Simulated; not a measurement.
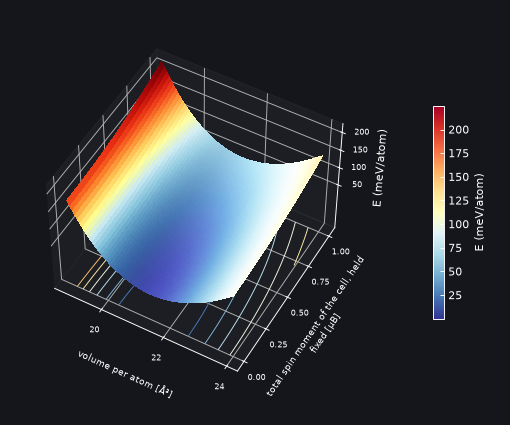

Energy landscape of TePt (P6_3/mmc, No. 194; 4 atoms in the cell). 
- The energy is mapped over volume and a fixed ferromagnetic moment.
- The first coordinate is: volume per atom; the second: total spin moment of the cell, held fixed.
- Nothing is relaxed (shape and fractional coordinates fixed).
- The scan uses a 9 × 11 grid.
- Points are written as (first, second).
- Energies: meV/atom, counted from the lowest grid point.
- The moment is held fixed and parallel; antiferromagnetic orders weren't tried.
- These are results of DFT PBEsol, scalar-relativistic, plane waves, PAW, not measurements. Settings: cutoff 420 eV, k-mesh 12×12×8 in the order of the run's cell vectors, gaussian smearing 0.15 eV.

Drawn: a relief with its contours projected below, the highest walls cut off. Between grid points the surface is interpolated. 

Q: Where are the wells?

A: The lowest grid point is at (21.40 Å³, 0.0 μB). It lies on the edge of the map, which is a mirror line here (the non-magnetic state). The highest grid point, (18.83 Å³, 1.0 μB), lies 225 meV/atom above the lowest.

The values on the grid:

```tsv
second ↓, first →	18.83	19.47	20.11	20.75	21.40	22.04	22.68	23.32	23.96
1.0	225	142	88	57	47	53	73	104	145
0.9	214	132	78	48	38	44	64	96	137
0.8	205	123	69	40	30	36	57	89	130
0.7	197	115	62	32	23	29	50	82	124
0.6	190	108	55	26	16	24	44	77	119
0.5	184	103	50	21	11	19	40	72	114
0.4	179	98	45	16	7	15	36	69	111
0.3	175	94	42	13	4	12	33	66	108
0.2	173	92	39	11	2	9	31	64	106
0.1	171	91	38	9	0	8	30	63	105
0.0	171	90	38	9	0	8	29	62	105
```

The whole map (99 points run) took 21 min on 4 threads of Arm Neoverse V2 (shared host).

PAW datasets: the set soft_1.
